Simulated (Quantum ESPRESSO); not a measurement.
**Electronic-structure run, with input and output: AlRh (part 2 of 2)**

Continued. System: AlRh (Pm-3m, 2 atoms in the cell). Method: Kohn-Sham DFT of a periodic cell, PBEsol, spin-orbit coupling, PseudoDojo 0.4 FR PBEsol standard, no spin polarisation (Quantum ESPRESSO 7.5); cutoff 1197.3 eV, 9×9×9 k-mesh, fermi-dirac of 0.05 eV. The structure derives from a Materials Project entry.

Log, continued:
```
   -61.6249 -61.6249 -32.2466 -32.2466 -28.3240 -28.3240 -28.3226 -28.3226
     6.9544   6.9544  12.3516  12.3516  12.3629  12.3629  14.8360  14.8360
    14.9826  14.9826  15.1484  15.1484  21.4909  21.4909  21.6109  21.6109
    22.0650  22.0650  27.8104  27.8104  27.8317  27.8317  32.8268  32.8268

          k = 0.1111 0.1111 0.2222 (  2481 PWs)   bands (ev):

   -61.6218 -61.6218 -32.2565 -32.2565 -28.3544 -28.3544 -28.3189 -28.3189
     7.6026   7.6026  12.4726  12.4726  12.5442  12.5442  14.3921  14.3921
    14.5596  14.5596  15.1031  15.1031  19.7182  19.7182  22.4366  22.4366
    22.7942  22.7942  27.0925  27.0925  29.5290  29.5290  31.5873  31.5874

          k = 0.1111 0.1111 0.3333 (  2481 PWs)   bands (ev):

   -61.6183 -61.6183 -32.2680 -32.2680 -28.3892 -28.3892 -28.3140 -28.3140
     8.5996   8.5996  12.0928  12.0928  12.7853  12.7853  13.9103  13.9103
    14.3643  14.3643  15.1857  15.1857  18.2238  18.2238  23.3391  23.3391
    23.9265  23.9265  26.5058  26.5058  29.0704  29.0704  30.9735  30.9735

          k = 0.1111 0.1111 0.4444 (  2490 PWs)   bands (ev):

   -61.6160 -61.6160 -32.2757 -32.2757 -28.4116 -28.4116 -28.3108 -28.3108
     9.8212   9.8212  11.0904  11.0904  13.0020  13.0020  13.5539  13.5539
    14.4427  14.4427  15.2470  15.2470  17.4984  17.4984  23.7639  23.7639
    25.3223  25.3223  26.4983  26.4983  27.0778  27.0778  29.9299  29.9299

          k = 0.1111 0.2222 0.2222 (  2498 PWs)   bands (ev):

   -61.6187 -61.6187 -32.2661 -32.2661 -28.3674 -28.3674 -28.3321 -28.3321
     8.2001   8.2001  12.5385  12.5385  12.8037  12.8037  14.0252  14.0252
    14.5083  14.5083  14.7084  14.7084  19.9260  19.9260  21.1637  21.1637
    23.3963  23.3963  27.2692  27.2692  30.3057  30.3057  30.4470  30.4470

          k = 0.1111 0.2222 0.3333 (  2481 PWs)   bands (ev):

   -61.6152 -61.6152 -32.2773 -32.2773 -28.3968 -28.3968 -28.3319 -28.3319
     9.0856   9.0856  12.1846  12.1846  13.0077  13.0077  13.7590  13.7590
    14.4742  14.4742  14.7530  14.7530  18.5748  18.5748  21.8455  21.8455
    24.2587  24.2587  26.1488  26.1488  28.8238  28.8238  30.6988  30.6988

          k = 0.1111 0.2222 0.4444 (  2488 PWs)   bands (ev):

   -61.6129 -61.6129 -32.2847 -32.2847 -28.4179 -28.4179 -28.3296 -28.3296
    10.0571  10.0571  11.4300  11.4300  13.1626  13.1626  13.4708  13.4708
    14.7608  14.7608  14.9328  14.9328  17.5505  17.5505  22.9595  22.9595
    24.3661  24.3661  25.4341  25.4341  27.6723  27.6723  30.1067  30.1067

          k = 0.1111 0.3333 0.3333 (  2484 PWs)   bands (ev):

   -61.6117 -61.6117 -32.2880 -32.2880 -28.4159 -28.4159 -28.3413 -28.3413
     9.6907   9.6907  12.1000  12.1000  13.2269  13.2269  13.7546  13.7546
    14.5629  14.5629  14.7144  14.7144  18.3750  18.3750  21.0108  21.0108
    24.2877  24.2877  25.1827  25.1827  29.4920  29.4920  30.4405  30.4405

          k = 0.1111 0.3333 0.4444 (  2488 PWs)   bands (ev):

   -61.6095 -61.6095 -32.2951 -32.2951 -28.4327 -28.4327 -28.3427 -28.3427
    10.1188  10.1188  12.0368  12.0368  13.1939  13.1939  13.6631  13.6631
    14.7096  14.7096  15.2685  15.2685  17.4599  17.4599  21.5651  21.5651
    22.8071  22.8071  25.6411  25.6411  28.8718  28.8718  29.7648  29.7648

          k = 0.1111 0.4444 0.4444 (  2478 PWs)   bands (ev):

   -61.6072 -61.6072 -32.3020 -32.3020 -28.4466 -28.4466 -28.3469 -28.3469
    10.0769  10.0769  12.6106  12.6106  13.2345  13.2345  13.4399  13.4399
    15.3688  15.3688  15.5766  15.5766  16.9869  16.9869  20.8256  20.8256
    21.6610  21.6610  25.9307  25.9307  29.2887  29.2887  29.6099  29.6099

          k = 0.2222 0.2222 0.2222 (  2476 PWs)   bands (ev):

   -61.6156 -61.6156 -32.2755 -32.2755 -28.3640 -28.3640 -28.3612 -28.3612
     8.7396   8.7396  12.7520  12.7520  12.8782  12.8782  14.0097  14.0097
    14.2517  14.2517  14.3162  14.3162  20.9184  20.9184  20.9296  20.9296
    22.0557  22.0557  28.5863  28.5863  28.7101  28.7101  28.7691  28.7691

          k = 0.2222 0.2222 0.3333 (  2483 PWs)   bands (ev):

   -61.6122 -61.6122 -32.2863 -32.2863 -28.3968 -28.3968 -28.3571 -28.3571
     9.5060   9.5060  12.4732  12.4732  12.7543  12.7543  13.8395  13.8395
    14.3397  14.3397  14.7050  14.7050  19.2381  19.2381  22.1541  22.1541
    22.5205  22.5205  26.7761  26.7761  26.8785  26.8785  29.6930  29.6930

          k = 0.2222 0.2222 0.4444 (  2479 PWs)   bands (ev):

   -61.6099 -61.6099 -32.2935 -32.2935 -28.4188 -28.4188 -28.3536 -28.3536
    10.2606  10.2606  11.8559  11.8559  12.6161  12.6161  13.7746  13.7746
    14.4497  14.4497  15.6135  15.6135  17.8101  17.8101  23.2082  23.2082
    23.4296  23.4296  25.2595  25.2595  25.3816  25.3816  29.9508  29.9508

          k = 0.2222 0.3333 0.3333 (  2484 PWs)   bands (ev):

   -61.6087 -61.6087 -32.2968 -32.2968 -28.4108 -28.4108 -28.3713 -28.3713
    10.0215  10.0215  12.2695  12.2695  12.6315  12.6315  13.9187  13.9187
    14.7561  14.7561  14.9605  14.9605  19.3834  19.3834  21.0872  21.0872
    22.9195  22.9195  24.9561  24.9561  27.4436  27.4436  28.1589  28.1589

          k = 0.2222 0.3333 0.4444 (  2475 PWs)   bands (ev):

   -61.6064 -61.6064 -32.3038 -32.3038 -28.4284 -28.4284 -28.3718 -28.3718
    10.3924  10.3924  12.1184  12.1184  12.3863  12.3863  13.9186  13.9186
    14.9372  14.9372  16.1616  16.1616  18.0456  18.0456  21.5854  21.5854
    22.8331  22.8331  24.1837  24.1837  26.4416  26.4416  28.4483  28.4483

          k = 0.2222 0.4444 0.4444 (  2480 PWs)   bands (ev):

   -61.6042 -61.6042 -32.3106 -32.3106 -28.4414 -28.4414 -28.3767 -28.3767
    10.4010  10.4010  12.1906  12.1906  12.3488  12.3488  13.8623  13.8623
    16.0569  16.0569  16.6797  16.6797  17.7789  17.7789  20.7278  20.7278
    21.2989  21.2989  24.5803  24.5803  27.2622  27.2622  27.5237  27.5237

          k = 0.3333 0.3333 0.3333 (  2485 PWs)   bands (ev):

   -61.6053 -61.6053 -32.3070 -32.3070 -28.4058 -28.4058 -28.4041 -28.4041
    10.4173  10.4173  12.0289  12.0289  12.1455  12.1455  14.7904  14.7904
    14.9768  14.9768  15.3684  15.3684  20.6811  20.6811  20.6949  20.6949
    21.1519  21.1519  25.6210  25.6210  25.9951  25.9951  26.1219  26.1219

          k = 0.3333 0.3333 0.4444 (  2462 PWs)   bands (ev):

   -61.6030 -61.6030 -32.3138 -32.3138 -28.4266 -28.4266 -28.4011 -28.4011
    10.6943  10.6943  11.7699  11.7699  11.9128  11.9128  14.9422  14.9422
    15.2508  15.2508  16.8592  16.8592  18.7889  18.7889  20.8693  20.8693
    22.0829  22.0829  24.2796  24.2796  24.9028  24.9028  26.7445  26.7445

          k = 0.3333 0.4444 0.4444 (  2457 PWs)   bands (ev):

   -61.6007 -61.6007 -32.3204 -32.3204 -28.4354 -28.4354 -28.4100 -28.4100
    10.8201  10.8201  11.5902  11.5902  11.6956  11.6956  15.1602  15.1602
    16.2714  16.2714  17.7359  17.7359  19.0310  19.0310  19.9710  19.9710
    21.0296  21.0296  24.0202  24.0202  25.4579  25.4579  25.6018  25.6018

          k = 0.4444 0.4444 0.4444 (  2476 PWs)   bands (ev):

   -61.5985 -61.5985 -32.3270 -32.3270 -28.4317 -28.4317 -28.4315 -28.4315
    11.1058  11.1058  11.2799  11.2799  11.3727  11.3727  16.3159  16.3159
    16.3633  16.3633  18.7651  18.7651  19.2874  19.2874  20.0516  20.0516
    20.2935  20.2935  24.0874  24.0874  24.1305  24.1305  24.5437  24.5437

     the Fermi energy is    17.0631 ev

!    total energy              =    -239.21787137 Ry
     estimated scf accuracy    <          3.3E-11 Ry
     smearing contrib. (-TS)   =      -0.00017606 Ry
     internal energy E=F+TS    =    -239.21769531 Ry

     The total energy is F=E-TS. E is the sum of the following terms:
     one-electron contribution =     -91.94535119 Ry
     hartree contribution      =      57.55798923 Ry
     xc contribution           =     -40.01364148 Ry
     ewald contribution        =    -164.81669187 Ry

     convergence has been achieved in   9 iterations

     Forces acting on atoms (cartesian axes, Ry/au):

     atom    1 type  1   force =     0.00000000    0.00000000    0.00000000
     atom    2 type  2   force =     0.00000000    0.00000000    0.00000000

     Total force =     0.000000     Total SCF correction =     0.000000

     Computing stress (Cartesian axis) and pressure

          total   stress  (Ry/bohr**3)                   (kbar)     P=       -9.21
  -0.00006260   0.00000000   0.00000000           -9.21        0.00        0.00
   0.00000000  -0.00006260   0.00000000            0.00       -9.21        0.00
   0.00000000   0.00000000  -0.00006260            0.00        0.00       -9.21

=------------------------------------------------------------------------------=
   JOB DONE.
=------------------------------------------------------------------------------=
```

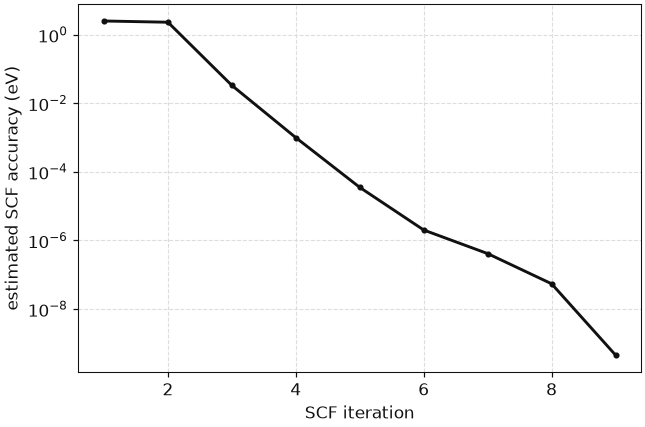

Convergence of the self-consistent field: estimated SCF accuracy against the iteration. The field takes 9 iterations in all.

This output came from the following input.

The input:
```
&CONTROL
  calculation = 'scf'
  prefix = 'pwscf'
  outdir = './tmp'
  pseudo_dir = './pseudo'
  tprnfor = .true.
  tstress = .true.
  disk_io = 'low'
/
&SYSTEM
  ibrav = 0
  nat = 2
  ntyp = 2
  ecutwfc = 88
  nbnd = 32
  occupations = 'smearing'
  smearing = 'fd'
  degauss = 0.00367493
  noncolin = .true.
  lspinorb = .true.
/
&ELECTRONS
  conv_thr = 4d-10
  electron_maxstep = 120
  mixing_beta = 0.5
/
ATOMIC_SPECIES
Rh   102.9055 Rh.upf
Al    26.9815 Al.upf
CELL_PARAMETERS angstrom
   2.9773224700    0.0000000000    0.0000000000
   0.0000000000    2.9773224700    0.0000000000
   0.0000000000    0.0000000000    2.9773224700
ATOMIC_POSITIONS crystal
Rh     0.5000000000    0.5000000000    0.5000000000
Al     0.0000000000    0.0000000000    0.0000000000
K_POINTS automatic
9 9 9 0 0 0
```

File bands.in:
```
&CONTROL
  calculation = 'bands'
  prefix = 'pwscf'
  outdir = './tmp'
  pseudo_dir = './pseudo'
  disk_io = 'low'
  verbosity = 'high'
/
&SYSTEM
  ibrav = 0
  nat = 2
  ntyp = 2
  ecutwfc = 88
  nbnd = 32
  occupations = 'smearing'
  smearing = 'fd'
  degauss = 0.00367493
  noncolin = .true.
  lspinorb = .true.
/
&ELECTRONS
  conv_thr = 1d-08
  electron_maxstep = 120
  mixing_beta = 0.5
  diago_full_acc = .true.
  startingwfc = 'random'
/
ATOMIC_SPECIES
Rh   102.9055 Rh.upf
Al    26.9815 Al.upf
CELL_PARAMETERS angstrom
   2.9773224700    0.0000000000    0.0000000000
   0.0000000000    2.9773224700    0.0000000000
   0.0000000000    0.0000000000    2.9773224700
ATOMIC_POSITIONS crystal
Rh     0.5000000000    0.5000000000    0.5000000000
Al     0.0000000000    0.0000000000    0.0000000000
K_POINTS crystal
60
 0.0000000000  0.0000000000  0.0000000000 1
 0.0000000000  0.0714285714  0.0000000000 1
 0.0000000000  0.1428571429  0.0000000000 1
 0.0000000000  0.2142857143  0.0000000000 1
 0.0000000000  0.2857142857  0.0000000000 1
 0.0000000000  0.3571428571  0.0000000000 1
 0.0000000000  0.4285714286  0.0000000000 1
 0.0000000000  0.5000000000  0.0000000000 1
 0.0714285714  0.5000000000  0.0000000000 1
 0.1428571429  0.5000000000  0.0000000000 1
 0.2142857143  0.5000000000  0.0000000000 1
 0.2857142857  0.5000000000  0.0000000000 1
 0.3571428571  0.5000000000  0.0000000000 1
 0.4285714286  0.5000000000  0.0000000000 1
 0.5000000000  0.5000000000  0.0000000000 1
 0.4545454545  0.4545454545  0.0000000000 1
 0.4090909091  0.4090909091  0.0000000000 1
 0.3636363636  0.3636363636  0.0000000000 1
 0.3181818182  0.3181818182  0.0000000000 1
 0.2727272727  0.2727272727  0.0000000000 1
 0.2272727273  0.2272727273  0.0000000000 1
 0.1818181818  0.1818181818  0.0000000000 1
 0.1363636364  0.1363636364  0.0000000000 1
 0.0909090909  0.0909090909  0.0000000000 1
 0.0454545455  0.0454545455  0.0000000000 1
 0.0000000000  0.0000000000  0.0000000000 1
 0.0357142857  0.0357142857  0.0357142857 1
 0.0714285714  0.0714285714  0.0714285714 1
 0.1071428571  0.1071428571  0.1071428571 1
 0.1428571429  0.1428571429  0.1428571429 1
 0.1785714286  0.1785714286  0.1785714286 1
 0.2142857143  0.2142857143  0.2142857143 1
 0.2500000000  0.2500000000  0.2500000000 1
 0.2857142857  0.2857142857  0.2857142857 1
 0.3214285714  0.3214285714  0.3214285714 1
 0.3571428571  0.3571428571  0.3571428571 1
 0.3928571429  0.3928571429  0.3928571429 1
 0.4285714286  0.4285714286  0.4285714286 1
 0.4642857143  0.4642857143  0.4642857143 1
 0.5000000000  0.5000000000  0.5000000000 1
 0.4545454545  0.5000000000  0.4545454545 1
 0.4090909091  0.5000000000  0.4090909091 1
 0.3636363636  0.5000000000  0.3636363636 1
 0.3181818182  0.5000000000  0.3181818182 1
 0.2727272727  0.5000000000  0.2727272727 1
 0.2272727273  0.5000000000  0.2272727273 1
 0.1818181818  0.5000000000  0.1818181818 1
 0.1363636364  0.5000000000  0.1363636364 1
 0.0909090909  0.5000000000  0.0909090909 1
 0.0454545455  0.5000000000  0.0454545455 1
 0.0000000000  0.5000000000  0.0000000000 1
 0.5000000000  0.5000000000  0.0000000000 1
 0.5000000000  0.5000000000  0.0625000000 1
 0.5000000000  0.5000000000  0.1250000000 1
 0.5000000000  0.5000000000  0.1875000000 1
 0.5000000000  0.5000000000  0.2500000000 1
 0.5000000000  0.5000000000  0.3125000000 1
 0.5000000000  0.5000000000  0.3750000000 1
 0.5000000000  0.5000000000  0.4375000000 1
 0.5000000000  0.5000000000  0.5000000000 1
```

Launch command:
```bash
OMP_NUM_THREADS=1 mpirun -n 2 pw.x -nk 2 -in pw.in > pw.out
OMP_NUM_THREADS=1 mpirun -n 2 pw.x -nk 2 -in bands.in > bands.out
```

Results in brief:

- outcome: converged
- space group (tolerance 0.01 Å): Pm-3m (221)
- electrons treated: 20
- free energy: −3254.7249 eV
- Fermi energy: 17.063 eV
- gap on the k-point mesh: none (metallic)
- pressure: −0.92 GPa
- largest force (length of the vector): under 0.001 eV/Å
- hardware: 2 threads of Arm Neoverse V2, 24 GiB of memory available, shared host
- wall time: 1.7 min (CPU time 3.5 min)
- peak memory: 0.28 GiB
